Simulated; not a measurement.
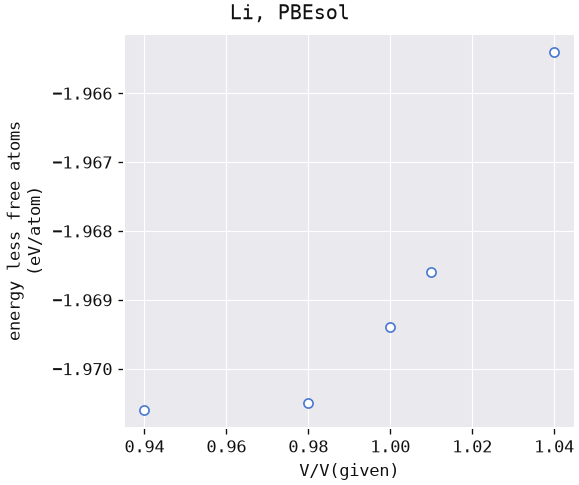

The picture above shows the energy less free atoms against V/V(given) for Li, space group R-3m (No. 166).

Starting cell:
```
Li
1.0
     1.55050    0.89518    7.58830
    -1.55050    0.89518    7.58830
     0.00000   -1.79036    7.58830
Li
3
Direct
  0.00000 0.00000 0.00000
  0.22200 0.22200 0.22200
  0.77800 0.77800 0.77800
```

How it was computed, with an electronic-structure code: periodic Kohn-Sham DFT of a crystal at fixed atoms, scaled to the stated factor times the given cell; pressure positive in compression, energy less spherical unpolarised free atoms. Level: PBEsol.

method all-electron LAPW; relativity scalar; k mesh 12×12×12; occupations Fermi–Dirac; smearing width 0.05 eV; basis error target 1 (meV/atom); nucleus Gaussian.

V(given) is 21.06 Å³/atom.

From this curve and the settings, what does the calculation give for the pressure at the same points?

The pressure falls from 0.280 GPa at V/V(given) 0.94 to −0.966 GPa at 1.04, and changes sign near 0.96.

```json
{"V/V(given)": "0.94", "pressure (GPa)": "0.280"}
{"V/V(given)": "0.98", "pressure (GPa)": "-0.286"}
{"V/V(given)": "1.00", "pressure (GPa)": "-0.533"}
{"V/V(given)": "1.01", "pressure (GPa)": "-0.649"}
{"V/V(given)": "1.04", "pressure (GPa)": "-0.966"}
```

Limits of the calculation: the atomic fractions, and in a volume scan the shape, are frozen while scaling, which makes layered, chain and framework solids too stiff.

Timing: 5 timed runs behind this (inputs of 3 atoms) needed 6 to 7.6 s of wall time each (median 6.4 s), on one thread of Intel Xeon Platinum 8375C (Ice Lake). Launch command: `dft run input.yaml --threads 1 --pin off --max-ram 6144MiB --backend cpu --events-out ev --progress --plain --runs-dir out`. The hosts were shared, and the program was a development build.
